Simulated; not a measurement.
ZrS

```
Zr S
1.0
     2.62500    2.62500    0.00000
     2.62500   -2.62500    0.00000
     0.00000    0.00000   -5.25000
Zr S
2 2
Direct
  0.50000 0.50000 0.53571
  0.00000 0.00000 0.03571
  0.00000 0.00000 0.50000
  0.50000 0.50000 0.00000
```

Space group I4mm; changed on purpose from its base cell (all Zr atoms moved +0.188 Å, as atom 1 towards its neighbour atom 2 (S) at 2.625 A); not relaxed (largest force 1.1 eV/Å).

Computed with an electronic-structure code, DFT r2SCAN, scalar-relativistic, plane waves, PAW.

### What can the converged valence pseudo-density and electron localisation function tell about the bonding?

Zr–S (2.44 Å): ρ is about 0.51 e/Å³ halfway; the ELF peaks at about 0.85 in the valence shell of S, 0.8 Å from its nucleus, and is about 0.30 at the midpoint.
Zr–S (2.81 Å): the density is about 0.22 e/Å³ at the midpoint; the ELF peaks at about 0.80 in the valence shell of S, 0.8 Å from its nucleus, and is about 0.15 at the midpoint; no localised pair shows between them.

### Does the calculation give a band gap?

It has no gap at the Fermi level in this calculation.

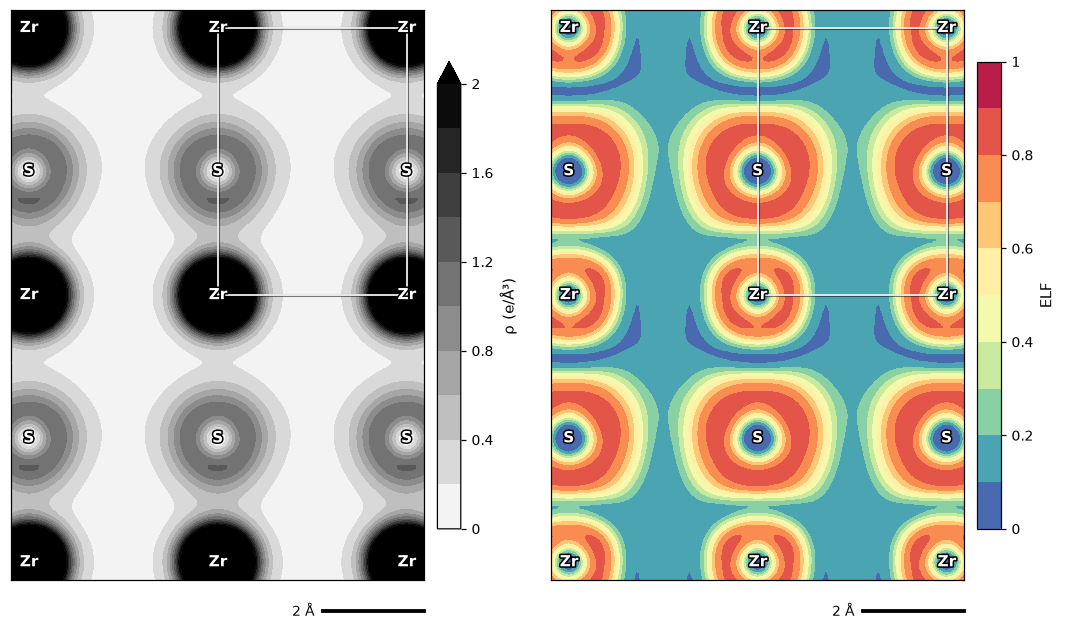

Computed valence pseudo-density and electron localisation function on the (100) plane of the conventional cell, in this order. 

The r2SCAN single point behind this (2 atoms in its input) took 44 s on one thread of Intel Xeon at 2.7 GHz, with a peak memory of 0.71 GiB. The command was `dft run input.yaml --threads 1 --pin off --max-ram 2560MiB --backend cpu --events-out ev --progress --plain --runs-dir out`. The host was shared, and the program was a development build.
